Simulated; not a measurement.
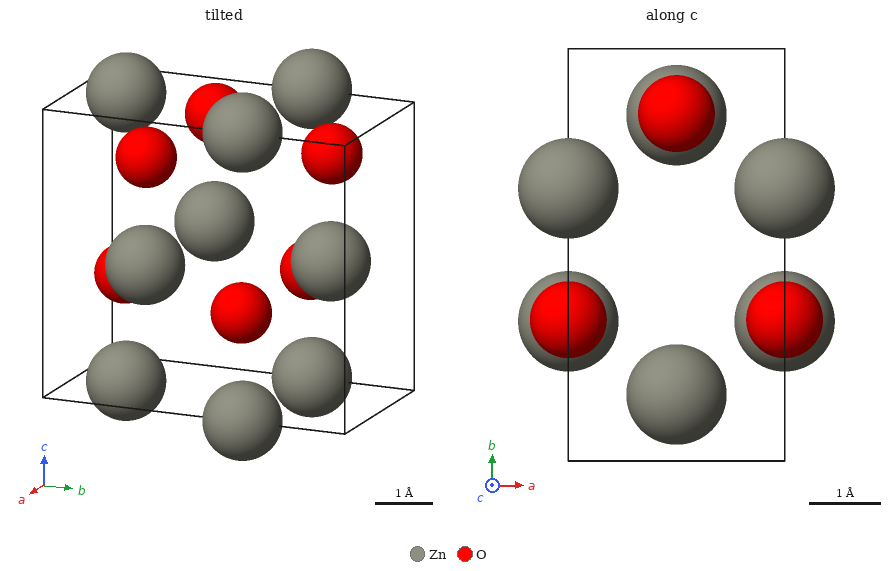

We look at a spheres-only model of the crystal slightly off an axis and along the c axis. Thin lines show the conventional unit cell, with boundary atoms drawn in all their periodic places. Cell: a = 3.083 Å, b = 5.878 Å, c = 5.345 Å, α = 90.00°, β = 90.00°, γ = 90.00°.

What structure is drawn here?

- The material is ZnO.
- The atoms follow space group Cmc2_1 (No. 36); the Bravais lattice is base-centred orthorhombic.
- Cell content: 4 Zn, 4 O, that is 4 formula units.
- The neighbours of Zn are four O in a tetrahedral arrangement at about 2.0 Å. Each O has four Zn in a tetrahedral arrangement at about 2.0 Å.

The structure was taken from a structure based on an entry of the Materials Project. It was relaxed with the program, DFT PBE, scalar-relativistic, plane waves, PAW under a constraint or pressure on the cell, so some stress remains.

Cost: the PBE cell relaxation behind this (8 atoms in its input) took 7.6 s (wall time) on 8 threads of Intel Xeon 6975P-C (Granite Rapids), with a peak memory of 0.65 GiB. The host was shared, and the program was a development build.
